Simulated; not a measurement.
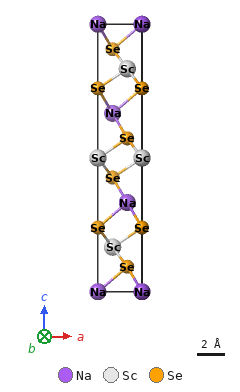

Crystalline NaScSe$_{2}$ (set up in R-3m), before the relaxation. A ball-and-stick model of the conventional cell (3 times the calculation's cell), seen along the b axis. Lengths and directions refer to the drawn axes.

Case: volume × 0.97, shape and atoms relaxed.

Computed with an electronic-structure code, DFT r2SCAN, scalar-relativistic, plane waves, PAW.

The input:
```yaml
crystal:
  lattice:
    - [1.9431384048, 1.1218714811, 6.8126184138]
    - [-1.9431384048, 1.1218714811, 6.8126184138]
    - [0.0, -2.2437429622, 6.8126184138]
  atoms:
    - { symbol: Na, position: [0.0, 0.0, 0.0] }
    - { symbol: Sc, position: [0.5, 0.5, 0.5] }
    - { symbol: Se, position: [0.2398649439, 0.2398649439, 0.2398649439] }
    - { symbol: Se, position: [0.7601350561, 0.7601350561, 0.7601350561] }
basis:
  ecutwfc: 500
kpoints:
  mp_grid: { grid: [9, 9, 9] }
hamiltonian:
  xc: r2scan
scf:
  occupations: { method: gaussian, width: 0.02 }
output:
  forces: true
  stress: true
  eigenvalues: true
relax:
  adjacent_minimum: "off"
  f_tol: 0.01
  max_steps: 30
  cell: { stress_tol: 0.1, fix: [volume] }
```

Q: Predict the outcome.

A: The largest moves relative to the cell, 0.020 Å, are those of Se3 and Se4. Se3 goes along +c. Sc and Na stay in place. The drawn cell changes at constant volume: a = b 3.886 → 3.895 Å (+0.2 %), c 20.438 → 20.349 Å (−0.4 %). Among the contacts that change: Na1–Se3 2.947 → 2.932 Å, Sc2–Se3 2.697 → 2.708 Å. The space group stays R-3m (No. 166). After 1 accepted move (3 points after the start) the energy has fallen by 0.9 meV per atom. The largest force component goes from 0.18 to 0.0017 eV/Å. Pressure: 1.96 GPa at the start and 1.51 GPa at the end. The line search rejected the trial step at point 1 of the run, counted from 0. The SCF was repeated once at an unchanged geometry on a basis and grid sized afresh for the cell, which shifted the energy by less than 0.05 meV per atom at most.

The r2SCAN fixed-volume relaxation behind this (4 atoms in its input) took 2.1 min of wall time on one thread (processor not recorded). The program was a development build.
